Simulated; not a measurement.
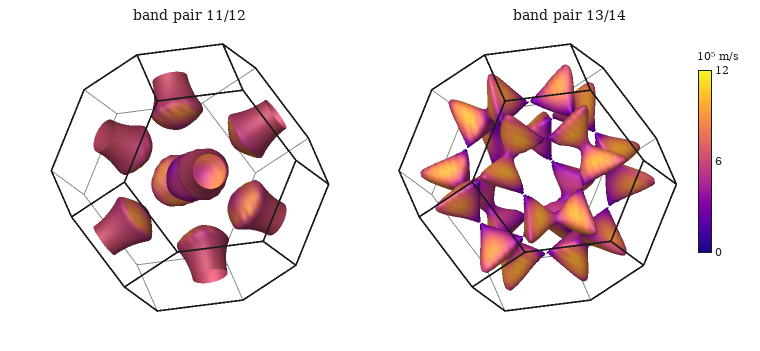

Fermi surface of Th (space group Fm-3m, No. 225), coloured by the Fermi speed.

All numbers here come from DFT PBE, spin-orbit coupling, plane waves, PAW; levels and slopes on a dense k mesh at the converged density. Non-magnetic. With an inversion centre and no moment every band is doubly degenerate; a pair is shown and named once. k mesh for the levels: 28×28×28. Cell and positions as given, without relaxation.

> How fast are the electrons on each sheet?

Band pair 11/12: 4.6 to 8.7 × 10⁵ m/s over most of the sheet, 6.2 × 10⁵ m/s on average over states. Band pair 13/14: 2.5 to 10 × 10⁵ m/s over most of the sheet, 5.8 × 10⁵ m/s on average over states.

> Which of these bands adds most to the density of states at the Fermi level?

Band pair 13/14, with 0.88 of 1.3 states/eV per cell.

The run behind this needed 40 s of wall time on one thread of AMD EPYC 9R45 (Zen 5), with a peak memory of 0.73 GiB. The host was shared, and the program was a development build.
